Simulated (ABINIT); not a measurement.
**BN: positron calculation (part 2 of 2)**

Continued. System: BN (P6₃/mmc, 4 atoms in the cell). Method: Kohn-Sham DFT of a periodic cell, PBEsol, JTH PAW PBE v2.0, no spin polarisation (ABINIT 10.8.3); cutoff 707.5 eV, 8×8×3 k-mesh, fermi-dirac of 0.05 eV. The structure derives from an entry of the Crystallography Open Database.

Geometry of the input (Å; fractional positions):
```
2.4982  0.0000  0.0000
-1.2491  2.1635  0.0000
0.0000  0.0000  6.6357
N  0.6667  0.3333  0.2500
N  0.3333  0.6667  0.7500
B  0.6667  0.3333  0.7500
B  0.3333  0.6667  0.2500
```

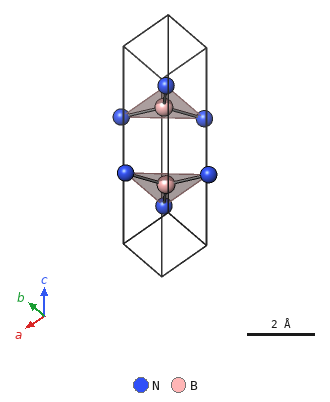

Fig. 1: The structure as given in the input (polyhedral view of the cell of the calculation, seen at an oblique angle; polyhedra are completed across the faces of the cell).

The program's output, continued:
```
 Mean square residual over all n,k,spin=   27.871E-08; max=  28.807E-06
 reduced coordinates (array xred) for    4 atoms
       0.666666666667      0.333333333333      0.250000000000
       0.333333333333      0.666666666667      0.750000000000
       0.666666666667      0.333333333333      0.750000000000
       0.333333333333      0.666666666667      0.250000000000
 rms dE/dt=  6.9524E-28; max dE/dt=  1.0771E-27; dE/dt below (all hartree)
    1       0.000000000000      0.000000000000      0.000000000000
    2       0.000000000000      0.000000000000      0.000000000000
    3      -0.000000000000      0.000000000000      0.000000000000
    4       0.000000000000      0.000000000000      0.000000000000

 cartesian coordinates (angstrom) at end:
    1      1.24912000000000     0.72117976826310     1.65892500000000
    2      0.00000000000000     1.44235953652621     4.97677500000000
    3      1.24912000000000     0.72117976826310     4.97677500000000
    4      0.00000000000000     1.44235953652621     1.65892500000000

 cartesian forces (hartree/bohr) at end:
    1     -0.00000000000000    -0.00000000000000    -0.00000000000000
    2     -0.00000000000000    -0.00000000000000    -0.00000000000000
    3      0.00000000000000     0.00000000000000    -0.00000000000000
    4     -0.00000000000000    -0.00000000000000    -0.00000000000000
 frms,max,avg= 1.6574165E-28 3.9924929E-28   0.000E+00  0.000E+00  0.000E+00 h/b

 cartesian forces (eV/Angstrom) at end:
    1     -0.00000000000000    -0.00000000000000    -0.00000000000000
    2     -0.00000000000000    -0.00000000000000    -0.00000000000000
    3      0.00000000000000     0.00000000000000    -0.00000000000000
    4     -0.00000000000000    -0.00000000000000    -0.00000000000000
 frms,max,avg= 8.5227782E-27 2.0530224E-26   0.000E+00  0.000E+00  0.000E+00 e/A
 length scales=  4.720989396788  4.720989396788 12.539655653686 bohr
              =  2.498240000000  2.498240000000  6.635700000000 angstroms
 Fermi (or HOMO) energy (hartree) =   0.17221   Average Vxc (hartree)=  -0.37898
 Eigenvalues (hartree) for nkpt=  20  k points:
 kpt#   1, nband= 12, wtk=  0.00521, kpt=  0.0000  0.0000  0.0000 (reduced coord)
  -0.54201   -0.53084   -0.12052   -0.04049    0.06524    0.06524    0.06662    0.06662
   0.29877    0.48768    0.53767    0.53816
      occupation numbers for kpt#   1
   2.00000    2.00000    2.00000    2.00000    2.00000    2.00000    2.00000    2.00000
   0.00000    0.00000    0.00000    0.00000
 prteigrs : prtvol=0 or 1, do not print more k-points.

--- !EnergyTerms
iteration_state     : {dtset: 1, }
comment             : Components of total free energy in Hartree
kinetic             :  1.57277649335646E+01
hartree             :  8.17622079085352E+00
xc                  : -7.66919024414943E+00
Ewald energy        : -1.83721330618461E+01
psp_core            :  9.63613656566550E-01
local_psp           : -2.75305368077353E+01
PAW spherical_terms :  2.82191812154979E+00
internal            : -2.58823426111963E+01
'-kT*entropy'       :  1.25327346604707E-15
total_energy        : -2.58823426111963E+01
total_energy_eV     : -7.04294421744076E+02
...

--- !EnergyTermsDC
iteration_state     : {dtset: 1, }
comment             : '"Double-counting" decomposition of free energy'
band_energy         : -2.39079191128751E+00
Ewald energy        : -1.83721330618461E+01
psp_core            :  9.63613656566550E-01
xc_dc               : -6.58472245727131E+00
PAW spherical_terms :  5.01689724804963E-01
internal            : -2.58823440490334E+01
'-kT*entropy'       :  1.25327346604707E-15
total_energy_dc     : -2.58823440490334E+01
total_energy_dc_eV  : -7.04294460869615E+02
...

--- !EnergyTermsWithPAWCore
iteration_state     : {dtset: 1, }
comment             : 'Components of total free energy, including PAW core contributions'
Total energy        : -1.58768450247188E+02
Total energy DC     : -1.58768451685025E+02
Total energy (eV)   : -4.32030962335205E+03
Total energy DC (eV): -4.32030966247759E+03
...

 Cartesian components of stress tensor (hartree/bohr^3)
  sigma(1 1)= -1.17270920E-04  sigma(3 2)=  0.00000000E+00
  sigma(2 2)= -1.17270920E-04  sigma(3 1)=  0.00000000E+00
  sigma(3 3)= -3.43879605E-05  sigma(2 1)=  0.00000000E+00

-Cartesian components of stress tensor (GPa)         [Pressure=  2.6374E+00 GPa]
- sigma(1 1)= -3.45022959E+00  sigma(3 2)=  0.00000000E+00
- sigma(2 2)= -3.45022959E+00  sigma(3 1)=  0.00000000E+00
- sigma(3 3)= -1.01172873E+00  sigma(2 1)=  0.00000000E+00

================================================================================
== DATASET  2 ==================================================================

--- !DatasetInfo
iteration_state: {dtset: 2, }
dimensions: {natom: 4, nkpt: 1, mband: 1, nsppol: 1, nspinor: 1, nspden: 1, mpw: 795, }
cutoff_energies: {ecut:  26.0, pawecutdg:  48.0, }
electrons: {nelect:   1.00000000E+00, charge:   0.00000000E+00, occopt:   2.00000000E+00, tsmear:   1.00000000E-02, }
meta: {optdriver: 0, ionmov: 0, optcell: 0, iscf: 17, paral_kgb: 0, }
...

 mkfilename : getden/=0, take file _DEN from output of DATASET   1.

 Real(R)+Recip(G) space primitive vectors, cartesian coordinates (Bohr,Bohr^-1):
 R(1)=  4.7209894  0.0000000  0.0000000  G(1)=  0.2118200  0.1222943  0.0000000
 R(2)= -2.3604947  4.0884967  0.0000000  G(2)=  0.0000000  0.2445887  0.0000000
 R(3)=  0.0000000  0.0000000 12.5396557  G(3)=  0.0000000  0.0000000  0.0797470
 Unit cell volume ucvol=  2.4203730E+02 bohr^3
 Angles (23,13,12)=  9.00000000E+01  9.00000000E+01  1.20000000E+02 degrees

 Coarse grid specifications (used for wave-functions):

 getcut: wavevector=  0.0000  0.0000  0.0000  ngfft=  24  24  60
         ecut(hartree)=     26.000   => boxcut(ratio)=   2.08456

 Fine grid specifications (used for densities):

 getcut: wavevector=  0.0000  0.0000  0.0000  ngfft=  30  30  80
         ecut(hartree)=     48.000   => boxcut(ratio)=   2.03903

--- Pseudopotential description ------------------------------------------------
- pspini: atom type   1  psp file is ./N.GGA_PBE-JTH.xml
 Pseudopotential format is: paw10
 basis_size (lnmax)=  4 (lmn_size=  8), orbitals=   0   0   1   1
 Spheres core radius: rc_sph= 1.20497474
 Shapefunction is SIN type: shapef(r)=[sin(pi*r/rshp)/(pi*r/rshp)]**2
 Radius for shape functions =  1.00243812
 Compensation charge density is not taken into account in XC energy/potential

- pspini: atom type   2  psp file is ./B.GGA_PBE-JTH.xml
 Pseudopotential format is: paw10
 basis_size (lnmax)=  4 (lmn_size=  8), orbitals=   0   0   1   1
 Spheres core radius: rc_sph= 1.70616958
 Shapefunction is SIN type: shapef(r)=[sin(pi*r/rshp)/(pi*r/rshp)]**2
 Radius for shape functions =  1.40269776
 Compensation charge density is not taken into account in XC energy/potential

--------------------------------------------------------------------------------

================================================================================

--- !BeginCycle
iteration_state: {dtset: 2, }
solver: {iscf: 17, nstep: 80, nline: 10, wfoptalg: 10, }
tolerances: {toldfe: 1.00E-07, }
...

     iter   Etot(hartree)      deltaE(h)  residm     nres2
 ETOT  1  -26.308628013585    -2.631E+01 3.008E-04 6.006E-01
 ETOT  2  -26.308708236060    -8.022E-05 3.300E-11 2.295E-01
 ETOT  3  -26.308708236072    -1.173E-11 3.889E-18 1.152E-03
 ETOT  4  -26.308708236065     6.374E-12 1.328E-25 8.303E-06

 At SCF step    4, etot is converged :
  for the second time, diff in etot=  6.374E-12 < toldfe=  1.000E-07

--- !ResultsGS
iteration_state: {dtset: 2, }
comment   : Summary of ground state results
lattice_vectors:
- [  4.7209894,   0.0000000,   0.0000000, ]
- [ -2.3604947,   4.0884967,   0.0000000, ]
- [  0.0000000,   0.0000000,  12.5396557, ]
lattice_lengths: [   4.72099,    4.72099,   12.53966, ]
lattice_angles: [ 90.000,  90.000, 120.000, ] # degrees, (23, 13, 12)
lattice_volume:   2.4203730E+02
convergence: {deltae:  6.374E-12, res2:  8.303E-06, residm:  1.328E-25, diffor:  0.000E+00, }
etotal    :  -2.63087082E+01
entropy   :   0.00000000E+00
fermie    :  -4.26364187E-01
cartesian_stress_tensor: null
pressure_GPa: null
xred      :
- [  6.6667E-01,   3.3333E-01,   2.5000E-01,  N]
- [  3.3333E-01,   6.6667E-01,   7.5000E-01,  N]
- [  6.6667E-01,   3.3333E-01,   7.5000E-01,  B]
- [  3.3333E-01,   6.6667E-01,   2.5000E-01,  B]
cartesian_forces: null
force_length_stats: {min: null, max: null, mean: null, }
...

 Integrated electronic density in atomic spheres:
 ------------------------------------------------
 Atom  Sphere_radius  Integrated_density
    1        1.20497          0.00302971
    2        1.20497          0.00302971
    3        1.70617          0.01578191
    4        1.70617          0.01578191

--------------------------------------------------------------------------------
 Results for electron-positron annihilation:

 # Zero-positron density limit of Arponen and Pajanne fitted by Sterne & Kaiser
   Ref.: P.A. Sterne and J.H. Kaiser, Phys. Rev. B 43, 13892 (1991)
 # Enhancement factor of Sterne & Kaiser
   Ref.: P.A. Sterne and J.H. Kaiser, Phys. Rev. B 43, 13892 (1991)

 Positron lifetime                         (ps)   =  2.03639350E+02
 Positron lifetime with IPM for core elec. (ps)   =  2.04574843E+02
 Annihilation rate                         (ns-1) =  4.91064228E+00
 Annihilation rate with IPM for core elec. (ns-1) =  4.88818658E+00

 Annihilation rate core/valence decomposition:
   Core    contribution to ann.rate          (ns-1) =  1.27936345E-01
   Valence contribution to ann.rate          (ns-1) =  4.78270593E+00
   Core    contribution to ann.rate with IPM (ns-1) =  1.02321262E-01
   Valence contribution to ann.rate with IPM (ns-1) =  4.78586532E+00

 Annihilation rate PAW decomposition:
   Plane-wave contribution to ann.rate          (ns-1) =  4.78781281E+00
   Plane-wave valence contribution to ann.rate  (ns-1) =  4.78245636E+00
   On-site core contribution to ann.rate        (ns-1) =  1.22579897E-01
   On-site valence contribution to ann.rate     (ns-1) =  2.49573450E-04
   Plane-wave contribution to ann.rate with IPM (ns-1) =  4.78597132E+00
   Plane-wave core contrb. to ann.rate with IPM (ns-1) =  2.53877767E-03

      (*) IPM=Independent particle Model

================================================================================

 ----iterations are completed or convergence reached----

 Mean square residual over all n,k,spin=   13.281E-26; max=  13.281E-26
 reduced coordinates (array xred) for    4 atoms
       0.666666666667      0.333333333333      0.250000000000
       0.333333333333      0.666666666667      0.750000000000
       0.666666666667      0.333333333333      0.750000000000
       0.333333333333      0.666666666667      0.250000000000
 rms dE/dt=  0.0000E+00; max dE/dt=  0.0000E+00; dE/dt below (all hartree)
    1       0.000000000000      0.000000000000      0.000000000000
    2       0.000000000000      0.000000000000      0.000000000000
    3       0.000000000000      0.000000000000      0.000000000000
    4       0.000000000000      0.000000000000      0.000000000000

 cartesian coordinates (angstrom) at end:
    1      1.24912000000000     0.72117976826310     1.65892500000000
    2      0.00000000000000     1.44235953652621     4.97677500000000
    3      1.24912000000000     0.72117976826310     4.97677500000000
    4      0.00000000000000     1.44235953652621     1.65892500000000
 length scales=  4.720989396788  4.720989396788 12.539655653686 bohr
              =  2.498240000000  2.498240000000  6.635700000000 angstroms
 Fermi (or HOMO) energy (hartree) =  -0.42636   Average Vxc (hartree)=  -0.33453
 Eigenvalues (hartree) for nkpt=   1  k points:
 kpt#   1, nband=  1, wtk=  1.00000, kpt=  0.0000  0.0000  0.0000 (reduced coord)
  -0.42636

--- !EnergyTerms
iteration_state     : {dtset: 2, }
comment             : Components of total free energy in Hartree
kinetic             :  1.02853705184981E-01
local_psp           : -7.77660486588915E-01
PAW spherical_terms :  7.65310526816619E-03
positronic          : -6.67153676135770E-01
electronic          : -2.58823440490334E+01
electron_positron_interaction:  2.40392455616385E-01
total_energy        : -2.63091052695528E+01
total_energy_eV     : -7.15907225275974E+02
...

--- !EnergyTermsDC
iteration_state     : {dtset: 2, }
comment             : '"Double-counting" decomposition of free energy'
band_energy         : -4.26364187031461E-01
PAW spherical_terms :  0.00000000000000E+00
electron_positron_dc: -2.40392455616789E-01
positronic          : -6.66756642648251E-01
electronic          : -2.58823440490334E+01
electron_positron_interaction:  2.40392455616385E-01
total_energy_dc     : -2.63087082360652E+01
total_energy_dc_eV  : -7.15896421444393E+02
...

== END DATASET(S) ==============================================================
================================================================================

 -outvars: echo values of variables after computation  --------
            acell      4.7209893968E+00  4.7209893968E+00  1.2539655654E+01 Bohr
           etotal1    -2.5882344049E+01
           etotal2    -2.6308708236E+01
            fcart1    -5.7035612598E-29 -3.2929526286E-29 -0.0000000000E+00
                      -5.7035612598E-29 -3.2929526286E-29 -0.0000000000E+00
                       3.9924928819E-28  2.3050668400E-28 -0.0000000000E+00
                      -2.8517806299E-28 -1.6464763143E-28 -0.0000000000E+00
            fcart2     9.9999999999E+99  9.9999999999E+99  9.9999999999E+99
                       9.9999999999E+99  9.9999999999E+99  9.9999999999E+99
                       9.9999999999E+99  9.9999999999E+99  9.9999999999E+99
                       9.9999999999E+99  9.9999999999E+99  9.9999999999E+99
            rprim      1.0000000000E+00  0.0000000000E+00  0.0000000000E+00
                      -5.0000000000E-01  8.6602540380E-01  0.0000000000E+00
                       0.0000000000E+00  0.0000000000E+00  1.0000000000E+00
           strten1    -1.1727092015E-04 -1.1727092029E-04 -3.4387960470E-05
                       0.0000000000E+00  0.0000000000E+00  0.0000000000E+00
           strten2     9.9999999999E+99  9.9999999999E+99  9.9999999999E+99
                       9.9999999999E+99  9.9999999999E+99  9.9999999999E+99
           xangst      1.2491200000E+00  7.2117976826E-01  1.6589250000E+00
                       5.0094984699E-17  1.4423595365E+00  4.9767750000E+00
                       1.2491200000E+00  7.2117976826E-01  4.9767750000E+00
                       5.0094984699E-17  1.4423595365E+00  1.6589250000E+00
             xred      6.6666666667E-01  3.3333333333E-01  2.5000000000E-01
                       3.3333333333E-01  6.6666666667E-01  7.5000000000E-01
                       6.6666666667E-01  3.3333333333E-01  7.5000000000E-01
                       3.3333333333E-01  6.6666666667E-01  2.5000000000E-01
 Calculation completed.
```

Launch command: `abinit run.abi > log 2>&1`.
